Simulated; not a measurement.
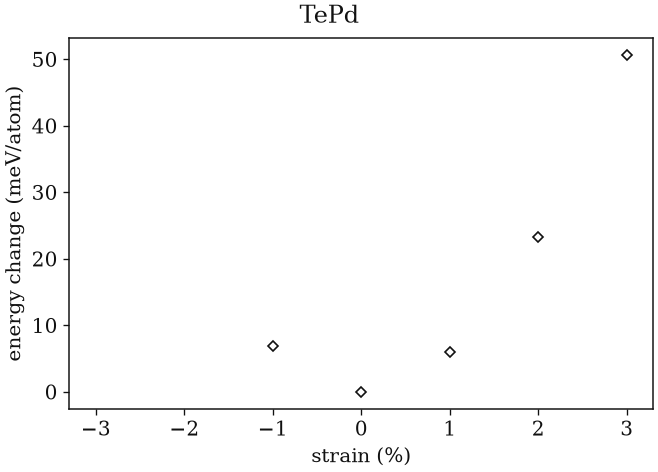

The plot gives the computed energy change against strain for TePd, space group P6_3/mmc (No. 194).

Cell as given: a = 4.182 Å, b = 4.182 Å, c = 5.739 Å, α = 90.00°, β = 90.00°, γ = 120.00°; 4 atoms.

Computed with an electronic-structure code: energy, stress and cell of a relaxed crystal along a series of strains, atoms and what the cell freedom names relaxed within the symmetry; plane waves with PAW datasets, Γ-centred k mesh; energies extrapolated to zero smearing. Level: r2SCAN, no spin polarisation.

- wave cutoff: 500 eV
- k mesh: 12×12×10
- occupations: Gaussian
- smearing width: 0.1 eV
- strain kind: isotropic
- cell freedom: cell held, all vectors scaled

The points at strain −3 % and −2 % are left out of the plot. What values does the calculation give there?

| strain (%) | energy change (meV/atom) |
| --- | --- |
| −3 | 65.99 |
| −2 | 28.23 |

Run times: 7 timed runs behind this (r2SCAN single point; inputs of 4 atoms) took 46 to 50 s of wall time each (median 48 s), on one thread of Arm Neoverse V1. The hosts were shared, so the times are rough. The program was a development build.
